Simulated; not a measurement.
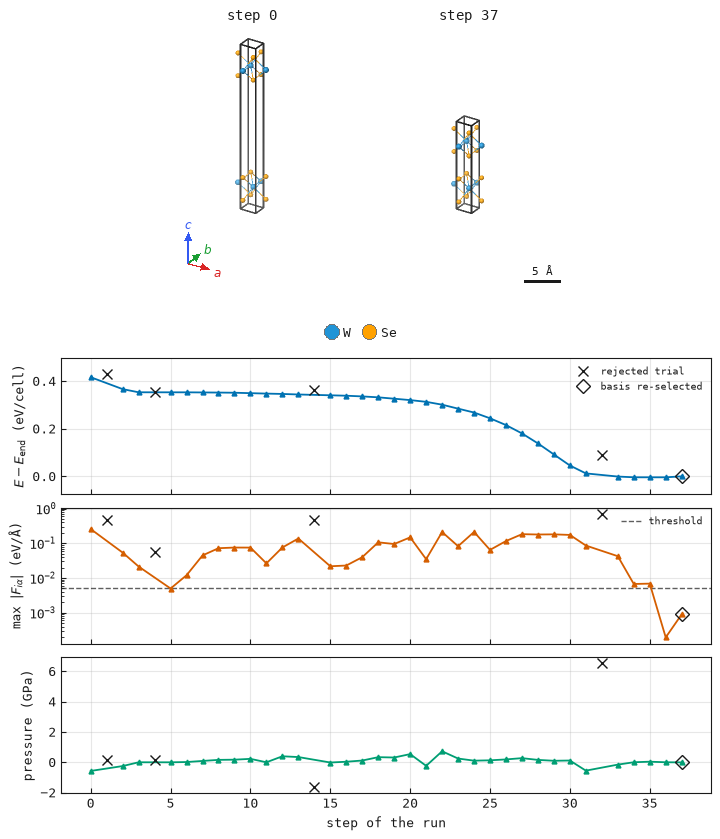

First and last geometry of a relaxation of solid WSe$_{2}$ (built on the database structure type), with the history of the run. Style: ball-and-stick. Shown: the cell of the calculation, slightly off an axis.

These are results of DFT, PBE-D3(BJ), plane waves, PAW, not measurements. Set-up: plane-wave cutoff 420 eV; k-point mesh 12 × 12 × 2; occupations fermi dirac; smearing width 0.02 eV; no spin polarisation; cell and atoms relaxed; force threshold 0.005 eV/Å.

> Did the run converge, and what did it change?

It converged. The largest moves relative to the cell, 2.19 Å, are those of Se atoms. By element the largest moves are Se 2.19 Å, W 1.39 Å. The drawn cell changes as follows: a = b 3.318 → 3.279 Å (−1.2 %), c 24.069 → 12.793 Å (−46.8 %); the volume changes by −48.1 %. The space group (tolerance 0.01 Å) goes from P-3m1 (No. 164) to P6_3/mmc (No. 194). After 32 accepted moves (37 points after the start) the energy has fallen by 0.416 eV per cell of the calculation. Largest force component: 0.26 eV/Å at the start, 0.0009 eV/Å at the end. The pressure goes from −0.57 to −0.01 GPa. The line search rejected the trial steps at points 1, 4, 14, 32 of the run, counted from 0. At 1 point the geometry stayed and the basis and grid were re-selected for the new cell (energy shift of 4.0 meV per cell of the calculation at most each time).

```tsv
step	E − E(0), meV/atom	largest force component, eV/Å	pressure, GPa	volume, Å³/atom	note
0	0.00	0.2563	-0.57	38.242	
1	2.09	0.4550	0.12	35.702	rejected
2	-8.33	0.0538	-0.25	37.081	
3	-10.55	0.0214	0.00	36.489	
4	-10.54	0.0570	0.12	36.402	rejected
5	-10.56	0.0050	0.00	36.475	
6	-10.58	0.0120	0.02	36.417	
7	-10.65	0.0447	0.09	36.007	
8	-10.74	0.0721	0.16	35.460	
9	-10.85	0.0753	0.17	34.975	
10	-11.16	0.0751	0.22	33.686	
11	-11.46	0.0264	0.00	32.756	
13	-12.08	0.1370	0.34	30.719	
14	-9.21	0.4551	-1.64	30.038	rejected
16	-12.95	0.0229	0.03	29.740	
17	-13.44	0.0398	0.11	29.054	
19	-15.04	0.0952	0.31	27.366	
20	-16.02	0.1479	0.54	26.537	
21	-17.22	0.0348	-0.24	26.169	
23	-22.00	0.0823	0.25	24.328	
24	-24.71	0.2116	0.11	23.872	
26	-33.50	0.1160	0.19	22.494	
27	-39.33	0.1828	0.27	21.936	
28	-46.33	0.1788	0.16	21.414	
30	-61.79	0.1739	0.12	20.439	
31	-67.32	0.0860	-0.55	20.056	
33	-69.52	0.0424	-0.16	19.882	
34	-70.04	0.0067	0.00	19.870	
36	-70.06	0.0002	0.00	19.853	
37	-69.38	0.0009	-0.01	19.853	same geometry, new basis
```

The PBE-D3(BJ) relaxation behind this (6 atoms in its input) took 3.4 min of wall time on 4 threads of Arm Neoverse V2, with a peak memory of 0.85 GiB. Launch command: `dft run input.yaml --threads 4 --pin off --max-ram 5529MiB --backend cpu --events-out ev --progress --plain --runs-dir out`. The host was shared, and the program was a development build.
